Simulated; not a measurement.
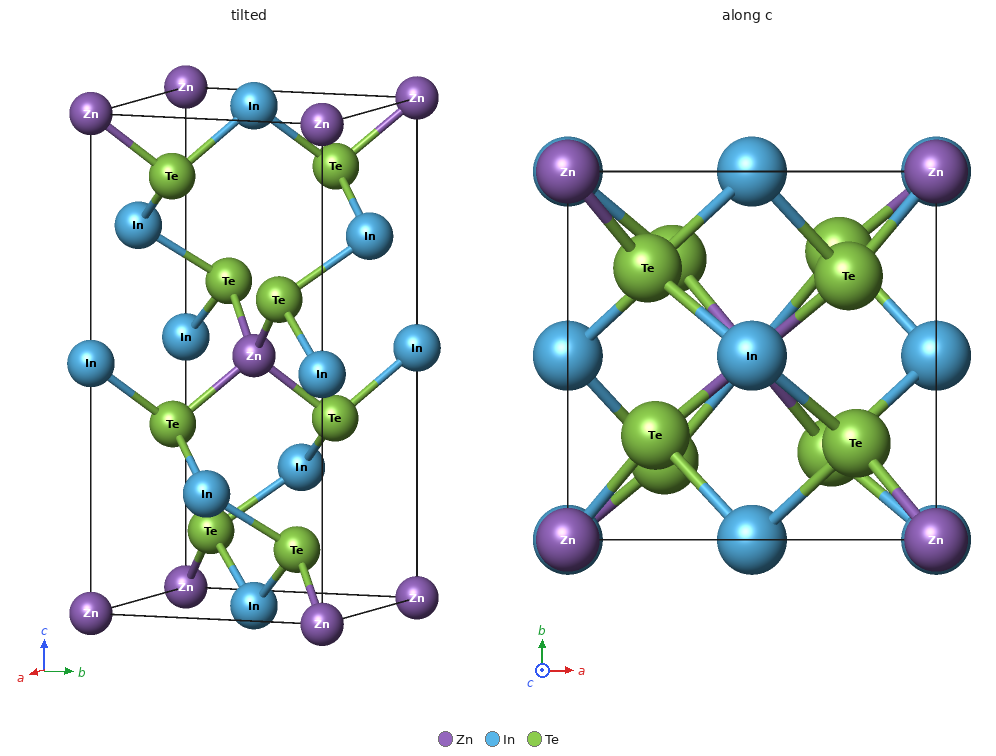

Drawn in the ball-and-stick manner and seen slightly off an axis and along the c axis. The parallelepiped is the conventional unit cell.

ZnIn2Te4, space group I-4 (No. 82), a = 6.202 Å, b = 6.202 Å, c = 12.488 Å, α = 90.00°, β = 90.00°, γ = 90.00°. The structure comes from a structure as deposited in the Crystallography Open Database. Earlier steps of the study, as a rule a relaxation of our own, may have changed the cell and positions, so they can lie some per cent off the listed ones. A calculation with the program used it as input.

This one geometry was computed with an electronic-structure code (DFT, plane waves, PAW) at five levels of theory: PBE, PBE with spin-orbit coupling, PBE0, HSE06 and r2SCAN. It was relaxed beforehand with r2SCAN.

Q: How does the band gap change with the level of theory?

A: PBE with spin-orbit coupling: a gap of 0.67 eV, direct; PBE: a gap of 0.94 eV, direct; r2SCAN: a gap of 1.36 eV, direct; HSE06: a gap of 1.69 eV, direct; PBE0: a gap of 2.28 eV, direct.

Q: Collect the results in a table.

A:
| level | cutoff (eV) | k-mesh of the run's cell | gap (eV) | pressure (GPa) |
| --- | --- | --- | --- | --- |
| PBE | 420 | 6×6×6 | 0.94 | 1.2 |
| PBE with spin-orbit coupling | 420 | 6×6×6 | 0.67 | 1.3 |
| PBE0 | 420 | 4×4×4 | 2.28 | -0.2 |
| HSE06 | 420 | 4×4×4 | 1.69 | 0.0 |
| r2SCAN | 500 | 6×6×6 | 1.36 | 0.0 |

Gaps are taken on the k-mesh, the band path or extra points of each run.

Cost: 5 timed runs behind this (inputs of 7 atoms) took 9.7 s to 1.9 min of wall time each (median 41 s), on 2 threads of AMD EPYC 7R13 (Zen 3), plus one NVIDIA H100 GPU for 3 of the runs. For example: PBE band structure, 39 s on 2 threads; PBE0 single point, 1.9 min on one NVIDIA H100 GPU, with 2 threads. This isn't a like-for-like benchmark. The hosts were shared with other jobs. The program was a development build.
